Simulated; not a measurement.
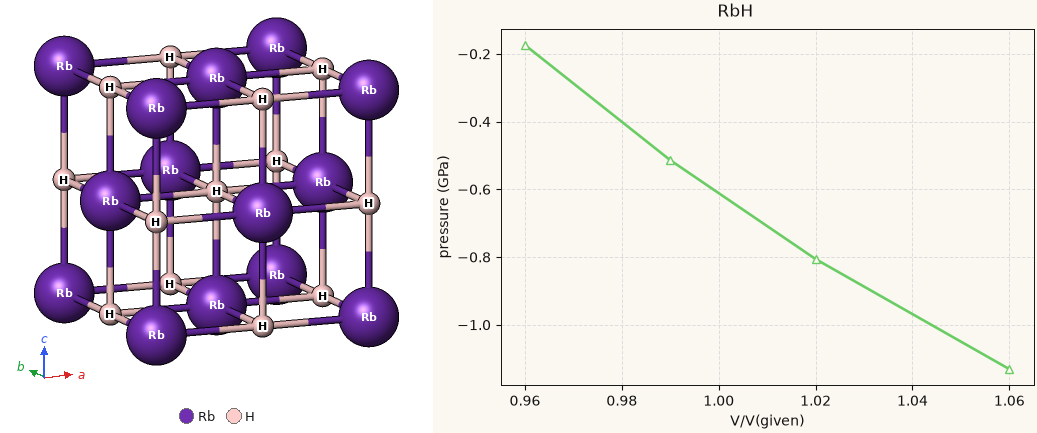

Caption: Pressure against V/V(given) for RbH, space group Fm-3m (No. 225). The conventional cell is drawn beside the plot.

V(given) is 27.50 Å³/atom.

The pressure falls from −0.174 GPa at V/V(given) 0.96 to −1.131 GPa at 1.06.

How it was computed, with an electronic-structure code: periodic Kohn-Sham DFT of a crystal at fixed atoms, scaled to the stated factor times the given cell; pressure positive in compression. Level: PBEsol.

```tsv
setting	value
method	frozen-core PAW
relativity	scalar
k mesh	9×9×9
occupations	Fermi–Dirac
smearing width	0.01 eV
wave cutoff	420 eV
PAW set	soft_2
```

The given structure:
```xyz
2
Lattice="0.0000 3.0185 3.0185 3.0185 0.0000 3.0185 3.0185 3.0185 0.0000" Properties=species:S:1:pos:R:3 pbc="T T T"
Rb    0.0000    0.0000    0.0000
H     3.0185    3.0185    3.0185
```

Keep in mind: PAW files made with PBE; the volumes run don't bracket the minimum of the energy, so any equilibrium value is extrapolated.

Cost: 4 timed runs behind this (inputs of 2 atoms) took 1.6 to 1.9 s of wall time each, on one thread of Intel Xeon Platinum 8488C (Sapphire Rapids). The hosts were shared, and the program was a development build.
